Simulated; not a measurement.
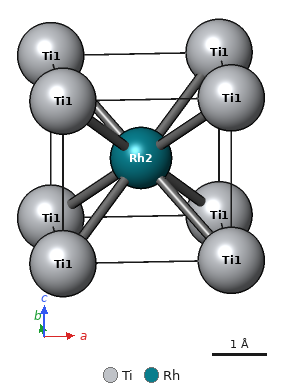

A crystal of TiRh (a generated structure, set up in Pm-3m) (coarse preliminary run), before the relaxation. A ball-and-stick model of the cell of the calculation, seen from a free direction.

Case: Mn → Ti on all its sites, cell and atoms relaxed.

These are results of DFT r2SCAN, scalar-relativistic, plane waves, PAW, not measurements.

Input
```yaml
crystal:
  lattice:
    - [3.1762356174, 0.0, 0.0]
    - [0.0, 3.1762356174, 0.0]
    - [0.0, 0.0, 3.1762356174]
  atoms:
    - { symbol: Ti, position: [0.0, 0.0, 0.0] }
    - { symbol: Rh, position: [0.5, 0.5, 0.5] }
basis:
  ecutwfc: 500
kpoints:
  mp_grid: { grid: [6, 6, 6] }
hamiltonian:
  xc: r2scan
scf:
  occupations: { method: gaussian, width: 0.1 }
output:
  forces: true
  stress: true
  eigenvalues: true
relax:
  adjacent_minimum: "off"
  f_tol: 0.05
  max_steps: 60
  cell: { stress_tol: 0.5 }
```

Launched with:
```bash
dft run input.yaml --threads 1 --pin off --max-ram 2560MiB --backend cpu --events-out ev --progress --plain --runs-dir out
```

### Where does the relaxation end?

The energy falls by 56.2 meV per atom in 3 accepted moves (4 points after the start). All forces vanish by symmetry, so only the cell relaxes. The pressure goes from −13.60 to −0.07 GPa. The SCF was repeated once at an unchanged geometry on a basis and grid sized afresh for the cell, which shifted the energy by 0.5 meV per atom at most. No atom moves by more than 0.005 Å relative to the cell. Cell: a = b = c 3.176 → 3.093 Å (−2.6 %). Volume −7.7 %. Near-neighbour distances that change, for instance: Ti1–Ti1 3.176 → 3.093 Å, Ti1–Rh2 2.751 → 2.679 Å. The space group stays Pm-3m (No. 221). Cost: 8.5 s on 1 thread of Oxide Virtual Turin-like Processor (Zen 5), on a shared host, peak memory 0.42 GiB.

The end point in the same view:

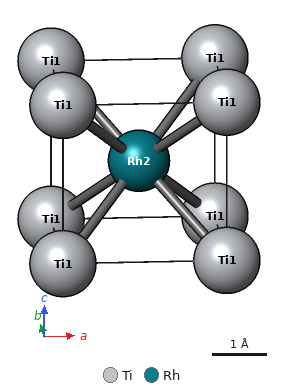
